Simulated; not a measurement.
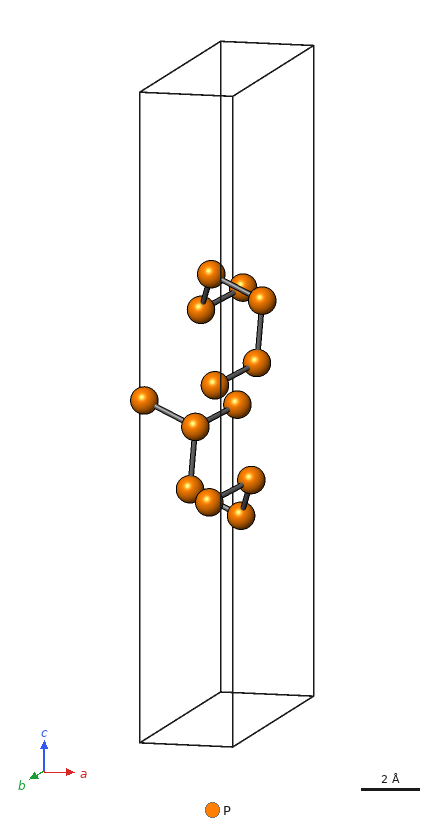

View from a general direction, drawn as a ball-and-stick model. The simulation cell is drawn as a box. Cell: a = 3.300 Å, b = 7.337 Å, c = 23.571 Å, α = 90.00°, β = 90.00°, γ = 102.99°.

- The element is phosphorus.
- The cell holds twelve atoms.
- With all contacts inside bonding distance counted, the coordination numbers are P 2 to 3 (mean 2.8).
- The bonds build P chains along [100].

Its origin is a structure based on an entry of the Crystallography Open Database, from which, or from its relaxed cell, a slab was cut. Earlier steps of the study, as a rule a relaxation of our own, may have changed the cell and positions, so they can lie some per cent off the listed ones. The program was used for an electronic-structure calculation on it.

At this level of theory the run's own cell isn't at rest (forces up to 1.3 eV/Å), so its distances can differ from those at equilibrium, the more so the softer the solid.

Cost: the r2SCAN single point behind this (12 atoms in its input) took 50 s (wall time) on 2 threads of Intel Xeon 6975P-C (Granite Rapids), with a peak memory of 1.9 GiB. The host was shared with other jobs. The program was a development build.
